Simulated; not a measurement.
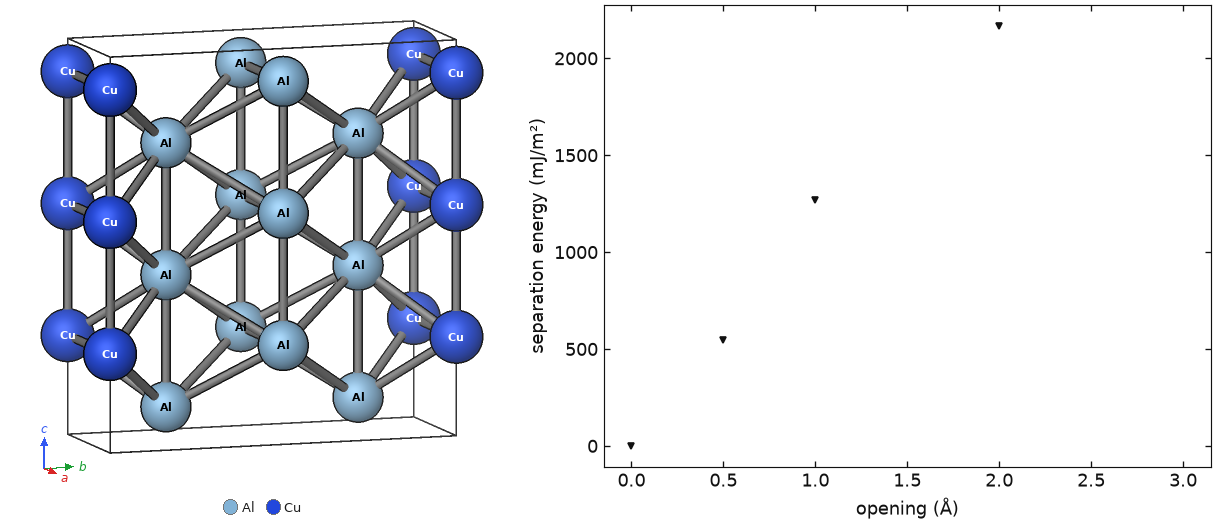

Plotted: separation energy against opening for Al₃Cu, space group P4/mmm (No. 123). The cell is drawn beside the plot.

The given structure:
```
CELL_PARAMETERS angstrom
0.00000 -2.77378 0.00000
0.00000 0.00000 -7.59186
8.32134 0.00000 0.00000
ATOMIC_POSITIONS crystal
Al 0.00000 0.50000 0.24998
Al 0.00000 0.50000 0.58332
Al 0.00000 0.50000 0.91665
Al 0.50000 0.77736 0.08332
Al 0.50000 0.77736 0.41665
Al 0.50000 0.77736 0.74998
Al 0.50000 0.22264 0.08332
Al 0.50000 0.22264 0.41665
Al 0.50000 0.22264 0.74998
Cu 0.00000 0.00000 0.91665
Cu 0.00000 0.00000 0.24998
Cu 0.00000 0.00000 0.58332
```

How it was computed, with an electronic-structure code: rigid opening of a crystal across a plane by lengthening cell vector c along the normal, one cut a cell, unrelaxed, by plane-wave density functional theory with PAW datasets, free energies less that of the undisturbed cell; scalar-relativistic. Level: r2SCAN, no spin polarisation.

```tsv
setting	value
wave cutoff	500 eV
k mesh	17×6×6
occupations	Gaussian
smearing width	0.15 eV
k shift	(0, 0, 0) (mesh steps)
start	relaxed
height of the cut	0 (fraction of cell vector c)
```

The point at opening 3.0 Å is left out of the plot. What does the calculation give there?

```tsv
opening (Å)	separation energy (mJ/m²)
3.0	2516.6
```

Cost: 5 of the runs behind this (r2SCAN single point; inputs of 12 atoms) took 90 s to 3.7 min of wall time each (median 3 min), on 2 threads of virtual AMD Turin (Zen 5). Launch command: `dft run input.yaml --threads 2 --pin off --max-ram 5120MiB --backend cpu --events-out ev --progress --plain --runs-dir out`. The hosts were shared with other jobs. The program was a development build.
